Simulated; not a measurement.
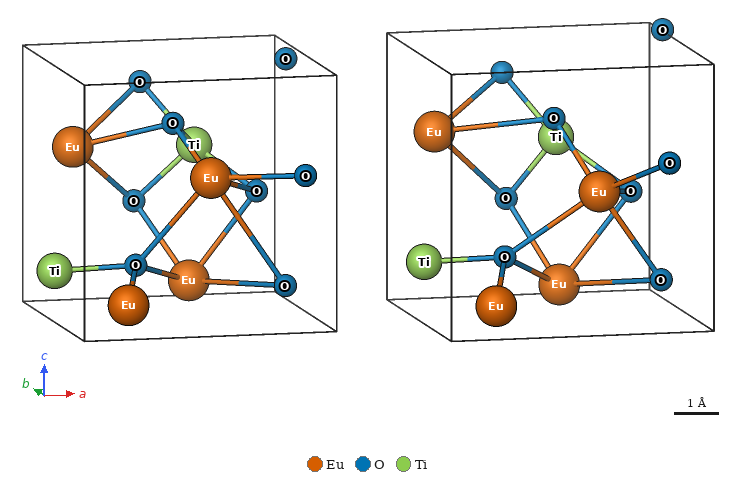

Two geometries of an amorphous cell of composition Eu₂TiO₄ (coarse preliminary run), drawn at one scale. One is the start of a relaxation, the other its converged end. The picture is a ball-and-stick view of the cell of the calculation, seen slightly off an axis.

Theory: DFT PBEsol, scalar-relativistic, plane waves, PAW. Settings: plane-wave cutoff 420 eV; k-point mesh 1 × 1 × 1; occupations gaussian; smearing width 0.05 eV; collinear spin; cell relaxed at fixed shape; force threshold 0.05 eV/Å; at most 45 steps.

**Which of the two is the end point?**

The right one is the relaxed one. The energy falls by 108 meV per atom in 11 accepted moves (17 points after the start). The largest force component goes from 2 to 0.033 eV/Å. Pressure: 7.27 GPa at the start and 0.09 GPa at the end. The line search rejected the trial steps at points 4, 11, 12, 15 of the run, counted from 0. The SCF was repeated twice at an unchanged geometry on a basis and grid sized afresh for the cell, which shifted the energy by 7.4 meV per atom at most. An Eu atom moves most relative to the cell: 0.66 Å roughly along [3 1 −3]. Largest moves by element: Eu 0.66 Å, O 0.43 Å, Ti 0.25 Å. The volume changes by +12.9 %, with a = b = c 5.929 → 6.174 Å (+4.1 %). Some distances before and after: Eu–O 2.439 → 3.332 Å, Eu–O 3.065 → 2.552 Å, Eu–Ti 3.696 → 3.292 Å, Eu–O 2.444 → 2.846 Å. Bonds break, among them: Eu–O (2.44 → 3.33 Å). Bond angles that change, for instance: O–Eu–O 89.5° → 115.5°, O–Eu–O 66.5° → 90.9°, O–Eu–O 136.3° → 156.9°. The run took 39 s on 8 threads of Arm Neoverse V1, with other jobs on the host, peak memory 0.55 GiB.

Limits of the set-up: the periodic images lie only 5.9 Å apart, so the values are limited by the cell's size; 4f states are treated without a Hubbard U.
